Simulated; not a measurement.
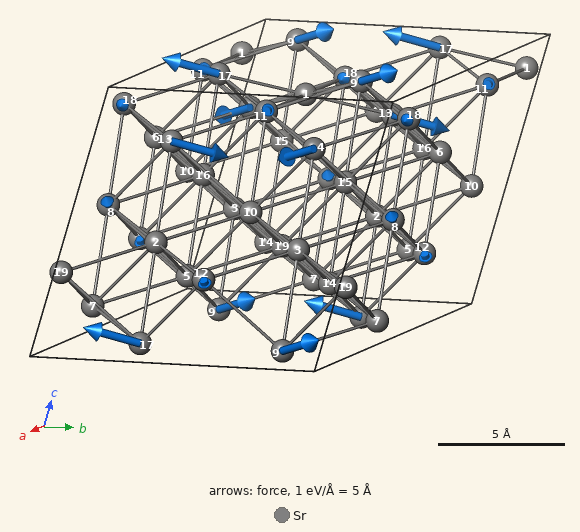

Starting geometry of a defect cell of composition Sr (started half-way along a vacancy jump, in the symmetry of that start) with the computed forces as blue arrows. A ball-and-stick model of the conventional cell (2 times the calculation's cell) (origin shifted), seen slightly off an axis. Lengths and directions refer to the drawn axes.

Method: DFT PBE, scalar-relativistic, plane waves, PAW. (plane-wave cutoff 420 eV; k-point mesh 4 × 4 × 4; occupations gaussian; smearing width 0.1 eV; no spin polarisation; atoms relaxed in a fixed cell; force threshold 0.02 eV/Å; at most 60 steps)

Q: Is this structure relaxed? If not, where do the atoms go?

A: It isn't relaxed: the largest force vector, on Sr atoms, is 0.49 eV/Å. The atoms end up moving mostly along the starting forces (cosine between the two patterns 0.86). The largest moves, 0.33 Å, are those of Sr4, Sr9, Sr13 and Sr17. Sr17 goes along [1 −3 1]. The cell stays as it was. Some distances before and after: Sr1–Sr13 3.690 → 4.012 Å, Sr10–Sr11 4.261 → 4.510 Å, Sr1–Sr11 4.764 → 4.515 Å, Sr8–Sr12 4.261 → 4.489 Å. Among the angles between lasting bonds that change: Sr4–Sr1–Sr13 109.5° → 111.7°, Sr4–Sr1–Sr17 70.5° → 68.3°. The energy falls by 0.342 eV per cell of the calculation in 3 geometry steps. Largest force component: 0.4 eV/Å at the start, 0.0054 eV/Å at the end. The run took 5.9 min on 4 threads of Arm Neoverse N1 (shared host), peak memory 3.7 GiB.
